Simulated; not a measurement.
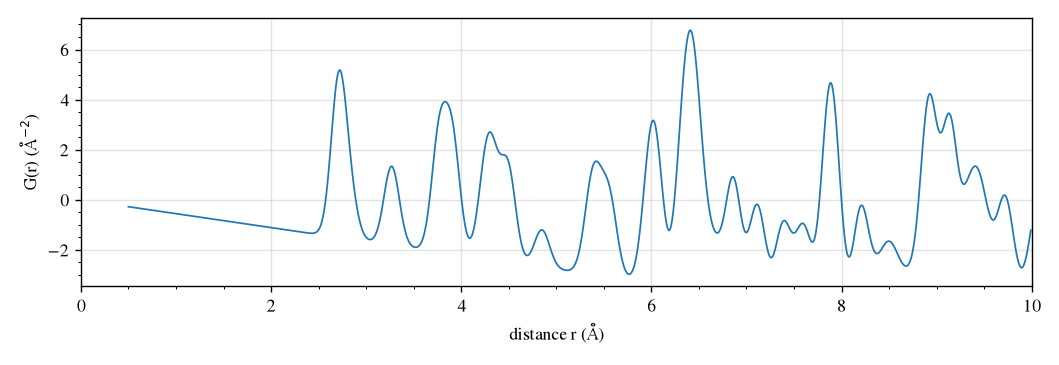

The curve is a calculated neutron PDF: distances of the static structure, each pair weighted by the product of the tabulated coherent neutron scattering lengths (natural isotope mix where the element has one), broadened by Gaussians with σ = 0.08 Å.

Candidate structures:

A. 
```
Cr O
1.0
     4.42100    0.00000    0.00000
     0.00000    4.42100    0.00000
     0.00000    0.00000    2.91700
Cr O
2 4
Direct
  0.00000 0.00000 0.00000
  0.50000 0.50000 0.50000
  0.30100 0.30100 0.00000
  0.19900 0.80100 0.50000
  0.69900 0.69900 0.00000
  0.80100 0.19900 0.50000
```

B. 
```cif
data_structure
_symmetry_space_group_name_H-M 'Pnnm'
_symmetry_Int_Tables_number 58
_cell_length_a 6.0275
_cell_length_b 6.8738
_cell_length_c 3.2715
_cell_angle_alpha 90.000
_cell_angle_beta 90.000
_cell_angle_gamma 90.000
_cell_volume 135.54
loop_
_atom_site_label
_atom_site_type_symbol
_atom_site_symmetry_multiplicity
_atom_site_Wyckoff_symbol
_atom_site_fract_x
_atom_site_fract_y
_atom_site_fract_z
_atom_site_occupancy
Cr1 Cr 2 a 0.00000 0.00000 0.00000 1
Sb1 Sb 4 g 0.17640 0.36380 0.00000 1
```

All cells are input geometries of electronic-structure calculations (not necessarily at equilibrium).

Q: From which structure was the curve computed?

A: Candidate B, CrSb2, Pnnm (first clear peaks at 2.72 Å (Cr–Sb, Sb–Sb) and 3.27 Å (Sb–Sb)). A would give first clear peaks at 1.90 Å (Cr–O) and 2.69 Å (O–O).

Of two timed runs behind this (inputs of 6 atoms), the shorter took 6.4 s of wall time and the longer 17 s, on 2 threads (processor not recorded). The program was a development build.
